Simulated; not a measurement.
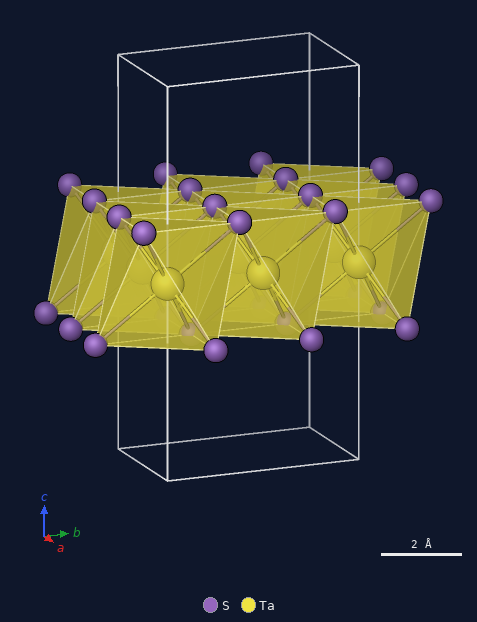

*The structure as given in the input (polyhedral view of the 2 × 2 repeat of the cell, with the vacuum cut short, seen slightly off an axis; polyhedra are completed across the faces of the cell).*

Single-point calculation of TaS2

System: TaS2 (slab, 3 atoms in the cell).
Method: DFT PBE+D3(BJ), scalar-relativistic, plane waves, PAW, no spin polarisation.

The structure derives from an entry of the Crystallography Open Database. Figures and captions count atoms from 1; the log counts them from 0 in places.

## The program's output
```
Engine: dft, aarch64-unknown-linux-gnu
Pseudopotentials: kind: paw
Pseudopotential: S, paw, valence charge 6, recommended cutoff 420 eV (normal), S.paw
Pseudopotential: Ta, paw, valence charge 13, recommended cutoff 420 eV (normal), Ta.paw
Functional definition: PBE
  parameter kappa = 0.804
  parameter beta = 0.06672455060314922
  exchange = pbe_x(kappa = kappa, mu = beta*pi^2/3)
  correlation = pbe_c(beta = beta)
Crystal: 3 atoms, lattice volume = 287.165 Å³
Basis set: ecut = 420 eV, 5687 PW (Γ), exchange–correlation on 48×48×432 points (8 copies of the dense FFT grid, shifted against one another)
Bands: 17, of which v1, the nominal top of the filled ones, is band 13 counted from 1 (12 counted from 0)
Symmetry: 12 space group operations
Space group: P-3m1 (ITA 164), of the structure as read, at distance tolerance 6.6e-5 Å
k-points: 27 of 225
Non-local potential: S, projectors of the file, l = 0: 2, l = 1: 2, l = 2: 2
Non-local potential: Ta, projectors of the file, l = 0: 3, l = 1: 2, l = 2: 2, l = 3: 1
PAW form: soft (Blöchl's): semilocal exchange-correlation on the pseudo side does not see the compensation charge
PAW one-centre angular grid: S, 110 points (default); XC on 64 Gauss nodes
PAW one-centre angular grid: Ta, 590 points (default); XC on 64 Gauss nodes
Initial density: superposition of atomic densities (neutral atoms: chi_scale 0, normalization atom), corrected by the library's trained network
Initial wavefunctions: pseudopotential atomic-orbital guess
Functional: x = pbe(κ = 0.804, μ = 0.2195149727645171), c = pbe(β = 0.06672455060314922)
SCF iter   1: F=—  HF=-11740.085507 eV  |F-HF|=—  |Δ(HF+E_count)|=         —  Δρ=1.36e-3  dr2=7.16e-3  ethr=1.77e-3  ⟨swp⟩=14.4  Hψ=4541  notcnv=0
preconditioner: auto → LDOS  [insulator: Δε(μ)=0.108 eV  Ē_g=9.273 eV  σ=0.100 eV  W_gap=0.53  n_scr=18 (ndim 8)  ℏωp=9.0 eV  f_vac=0.781  D(μ)=1.38/eV (n_scr^D=8)  ε∞_Penn≈1.9  β→1.0]
SCF iter   2: F=—  HF=-11740.085532 eV  |F-HF|=—  |Δ(HF+E_count)|=   2.51e-5  Δρ=8.26e-4  dr2=4.21e-3  ethr=2.87e-5  ⟨swp⟩=3.7  Hψ=1468  notcnv=0  defer=3
SCF iter   3: F=—  HF=-11740.084579 eV  |F-HF|=—  |Δ(HF+E_count)|=   9.53e-4  Δρ=1.84e-4  dr2=1.43e-4  ethr=1.68e-5  ⟨swp⟩=2.5  Hψ=735  notcnv=0  defer=3
SCF iter   4: F=—  HF=-11740.084599 eV  |F-HF|=—  |Δ(HF+E_count)|=   2.04e-5  Δρ=3.08e-5  dr2=3.82e-6  ethr=5.72e-7  ⟨swp⟩=4.1  Hψ=1088  notcnv=0  defer=3
SCF iter   5: F=—  HF=-11740.084613 eV  |F-HF|=—  |Δ(HF+E_count)|=   1.41e-5  Δρ=8.41e-6  dr2=1.71e-7  ethr=1.53e-8  ⟨swp⟩=3.4  Hψ=1036  notcnv=0  defer=3
SCF iter   6: F=-11740.084614 eV  HF=-11740.084614 eV  |F-HF|=8.85e-8  |Δ(HF+E_count)|=   6.18e-7  Δρ=1.82e-6  dr2=3.94e-9  ethr=4.00e-10  ⟨swp⟩=15.8  Hψ=3583  notcnv=0
SCF 1 converged in 6 iterations: F = -11740.084614 eV  dr2 = 3.94e-9
  greatest PAW one-centre occupation: 0.999 electrons in one spin orbital (limit 2), on the Ta atom at site 1 (counted from 0), in its partial waves of l = 0
```

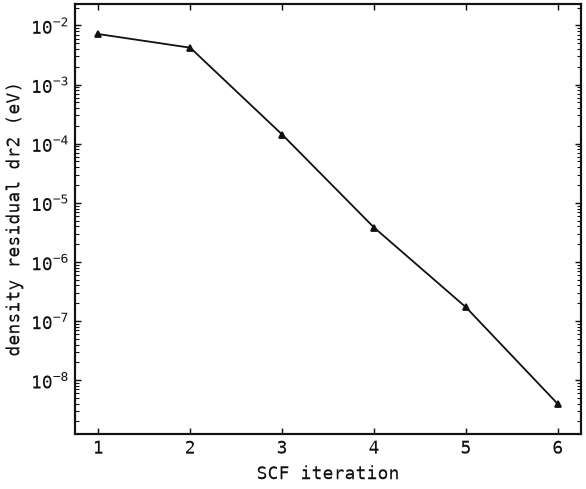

*Convergence of the self-consistent field: density residual dr2 against the SCF iteration.*

The residual falls at every step.

```
SCF converged after 6 iterations
Free energy (F): -11740.084614 eV
Harris-Foulkes:  -11740.084614 eV  (|F-HF|=8.85e-8)
Internal energy: -11740.077812 eV  (E = F + TS)
E sigma→0 (E₀):  -11740.081213 eV
Entropy (-TS):   -0.006801 eV (-2.267 meV/atom)
Fermi energy:    -4.983352 eV
--- Per-component energies (eV) ---
  E_band       = -575.844919
  E_kinetic    = 588.255610
  E_local      = -43331.152354  (includes V_loc(G=0)·N_el)
  E_nonlocal   = 72.508954
  E_hartree    = 21300.944600
  E_xc         = -415.992482
  E_vxc        = -383.262114  (∫ρ·V_xc dr)
  E_paw        = -9598.165328  (= ΣΔE_a)
  E_vpaw       = -124.085634  (= ΣTr[D̂ρ^β])
  E_aug_tail   = 0.000135  (compensation charges beyond the density's cutoff)
  E_ewald      = 19644.460578
  E_disp       = -0.937526  (pairwise vdW)
  E_smearing   = -0.006801  (= −TS)
  E_closure    = 0.000000  (closes the sum)
  Σ components = -11740.084614   (vs F -11740.084614, Δ=0.00e0)
--- Forces (eV/Å), atoms counted from 1 ---
  atom   1  S     -0.00000000    -0.00000000    -1.53235097
  atom   2  Ta    -0.00000000     0.00000000     0.00000000
  atom   3  S      0.00000000     0.00000000     1.53235097
  max |Σ_I F_I| component: 2.22e-16 eV/Å
--- 2D stress c σ (N/m, compression-positive) ---
        9.987912       0.000000       0.000000
        0.000000       9.987912       0.000000
        0.000000       0.000000       0.000000
  P = ½ c Tr σ = 9.9879 N/m
--- Band table (eV; the first three rows and the last of 27) ---
  k-point 0: bands = ["-73.3920", "-40.0002", "-39.8443", "-39.8443", "-20.2698", "-18.5381", "-11.7233", "-8.8693", "-8.8693", "-7.8523", "-5.3635", "-5.3635", "-4.7417", "-4.7218", "-4.7218", "-0.4455", "-0.4455"]
  k-point 1: bands = ["-73.3910", "-39.9961", "-39.8652", "-39.8490", "-20.1885", "-18.5278", "-11.6280", "-9.1945", "-8.8267", "-7.5788", "-6.0774", "-5.7732", "-4.7822", "-4.3112", "-4.2932", "-0.7490", "-0.4765"]
  k-point 2: bands = ["-73.3880", "-39.9844", "-39.9239", "-39.8622", "-19.9533", "-18.4982", "-11.3541", "-9.7194", "-8.7233", "-7.3495", "-7.0938", "-6.3042", "-4.9496", "-3.8808", "-3.7097", "-1.1694", "-0.5075"]
  k-point 26: bands = ["-73.3645", "-40.1679", "-40.1679", "-39.8915", "-17.8852", "-17.8852", "-10.7454", "-10.6646", "-10.6646", "-8.7279", "-8.7279", "-8.5930", "-3.1588", "-3.1588", "-3.0834", "-0.0347", "-0.0347"]
```

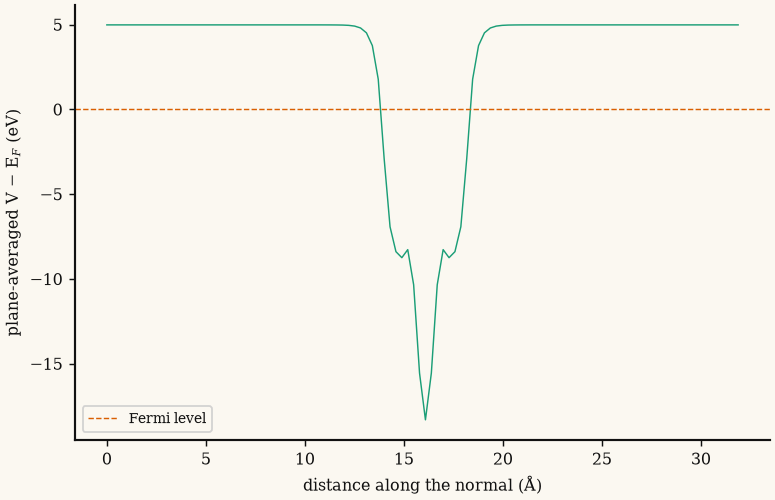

*Plane average of the electrostatic potential energy of an electron across the cell, from the Fermi level.*

The vacuum level lies 4.98 eV above the Fermi level.

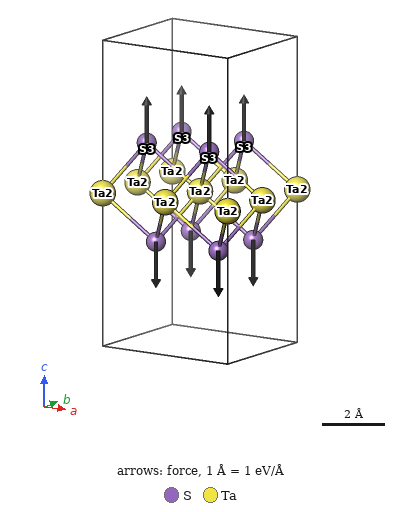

*Forces on the atoms as black arrows (ball-and-stick view of the 2 × 2 repeat of the cell, with the vacuum cut short, seen slightly off an axis; atoms are numbered from 1 in the order of the input).*

The largest act on S1, S3 (1.53 eV/Å). The geometry is not a stationary point of this energy.

The run was set up as follows.

## Input
```yaml
crystal:
  lattice:
    - [3.21, 0.0, 0.0]
    - [-1.605, 2.7799415461, 0.0]
    - [0.0, 0.0, 32.1803051422]
  atoms:
    - { symbol: S, position: [0.6666666667, 0.3333333333, 0.4528904405] }
    - { symbol: Ta, position: [0.0, 0.0, 0.5] }
    - { symbol: S, position: [0.3333333333, 0.6666666667, 0.5471095595] }
  periodic: [true, true, false]
basis:
  ecutwfc: 420
kpoints:
  mp_grid: { grid: [15, 15, 1] }
hamiltonian:
  xc: pbe
  dispersion: d3bj
scf:
  occupations: { method: gaussian, width: 0.1 }
output:
  forces: true
  stress: true
  eigenvalues: true
```

Command:
```bash
dft run input.yaml --threads 1 --pin off --max-ram 3072MiB --backend cpu --events-out ev --progress --plain --runs-dir out
```

## Key numbers

```tsv
quantity	value
outcome	converged
electrons treated	25
free energy	−11740.0846 eV
work function, top face	4.98 eV
work function, bottom face	4.98 eV
Fermi energy	−4.983 eV
gap on the k-point mesh	none (metallic)
work function (upper face)	4.98 eV
largest force (length of the vector)	1.532 eV/Å
hardware	1 thread of Arm Neoverse V1, 24 GiB of memory available, shared host
wall time	8.2 s
peak memory	0.49 GiB
```

## Notes

Spin–orbit coupling is left out, which matters for Ta. The cell holds an odd number of electrons but the run has no spin polarisation.
